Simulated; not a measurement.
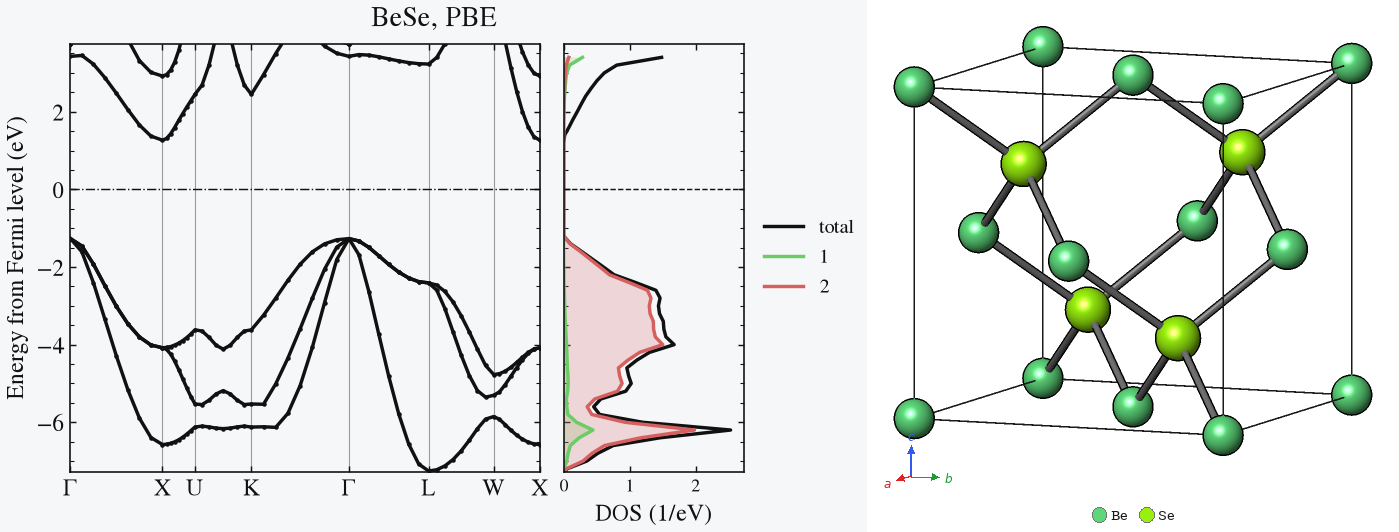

Band structure and density of states, beside the structure. Energies are counted from the Fermi level. The path runs straight from each named point to the next. The partial curves are projected on Löwdin-orthogonalised atomic shells; they sum to less than the total at higher energies, where shells without a projector contribute.

Structure: BeSe, space group F-43m, 2 atoms in the cell.

Computed with an electronic-structure code: DFT, PBE, PAW with the program's default frozen-core files, scalar-relativistic, no spin polarisation, 10×10×10 k mesh, 420 eV cutoff, Fermi-Dirac smearing of 0.03 eV.

Question: The numbered curves are projections. Which is which? The candidates: Be 2s, Se 4p.

Answer: 1 is Be 2s; 2 is Se 4p.

Question: Read off the fundamental gap and say whether it is direct.

Answer: The bands leave a gap. The gap along this path is 2.54 eV and indirect, from the valence-band top at Γ to the conduction-band bottom at X; the smallest direct gap is 4.69 eV, at Γ.

The cell is at 5 GPa in this functional.

Cost: the run behind this (2 atoms in its input) took 27 s (wall time) on one thread (processor not recorded). The program was a development build.
